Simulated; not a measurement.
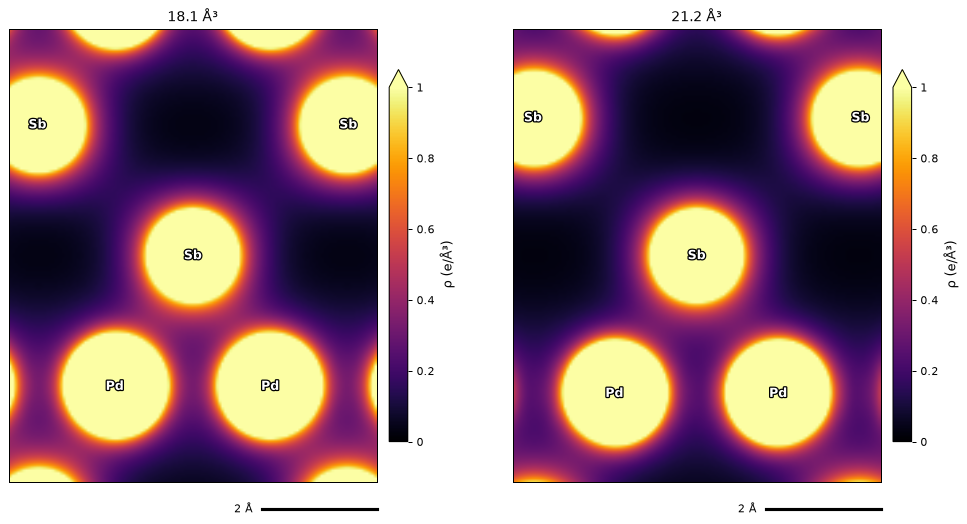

SbPd. The valence electron density of cells scaled evenly to different volumes (given per atom above each panel), on the (110) plane of each (indices in the axes of the cell below), at one length scale and on one colour scale.

These are results of an electronic-structure code, DFT r2SCAN, scalar-relativistic, plane waves, PAW, not measurements.

The density is the valence pseudo-density of a PAW calculation; it isn't the true density close to the nuclei.

The largest cell:

```
Sb Pd
1.0
     4.15047    0.00000    0.00000
    -2.07524    3.59441    0.00000
     0.00000    0.00000    5.69338
Sb Pd
2 2
Direct
  0.33333 0.66667 0.25000
  0.66667 0.33333 0.75000
  0.00000 0.00000 0.00000
  0.00000 0.00000 0.50000
```

| volume (Å³/atom) | Sb–Pd contact in the plane (Å) | ρ at its midpoint (e/Å³) | pressure (GPa) | 
| --- | --- | --- | --- |
| 18.14 | 2.645 | 0.424 | 20.5 | 
| 20.62 | 2.760 | ? | ? | 
| 21.23 | 2.787 | 0.335 | −3.1 | 

What values belong in the row with question marks?

Answer. Over the known rows ln ρ falls by 1.66 per Å of Sb–Pd distance (the line through the two), which gives 0.350 e/Å³ at 2.760 Å; the calculation gives 0.350 e/Å³. For the pressure, a straight line in volume between the neighbouring rows gives 1.6 GPa; the calculation gives 0.0, lower because pressure rises ever faster on compression.

Wall-clock times with 4 atoms in the input: r2SCAN fixed-volume relaxation (2 runs), 42 to 51 s each; r2SCAN single point, 1.7 min. They ran on one thread of virtual AMD Turin (Zen 5). The times give a sense of scale, and aren't a controlled comparison. The hosts were shared with other jobs. The program was a development build.
